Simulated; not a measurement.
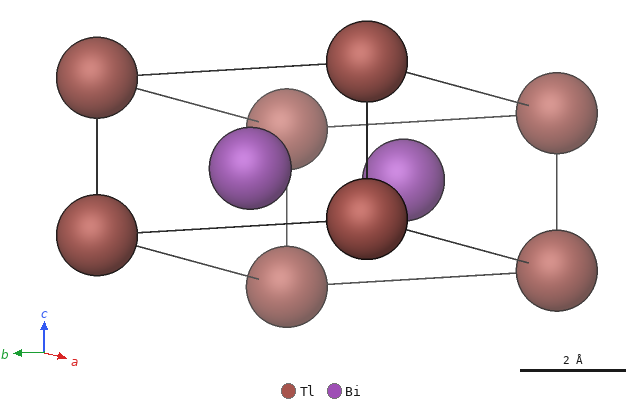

Figure: spheres-only view from a general direction. Atoms at the boundary of the conventional unit cell (the box) are drawn once for each face, edge or corner they touch. Cell: a = 5.287 Å, b = 5.287 Å, c = 3.105 Å, α = 90.00°, β = 90.00°, γ = 120.00°.

Caption:

Composition: TlBi$_{2}$. The atoms follow space group P6/mmm (No. 191); the Bravais lattice is primitive hexagonal. In terms of structure types, this is AlB₂ type. One cell contains 1 Tl, 2 Bi, 3 atoms in all. About every Tl there are twelve Bi and two Tl (about 3.4 Å to Bi, 3.1 Å to Tl). Each Bi has six Tl and five Bi (about 3.4 Å to Tl, 3.1 Å to Bi).

The model was built from a structure listed in the Materials Project. It was relaxed with DFT PBE, scalar-relativistic, plane waves, PAW under a constraint or pressure on the cell, so some stress remains.

At this level of theory the cell isn't at rest (compressed, at 20 GPa), so its distances can differ from those at equilibrium, the more so the softer the solid.

The run behind this (3 atoms in its input) needed 62 s of wall time on one thread (processor not recorded). The program was a development build.
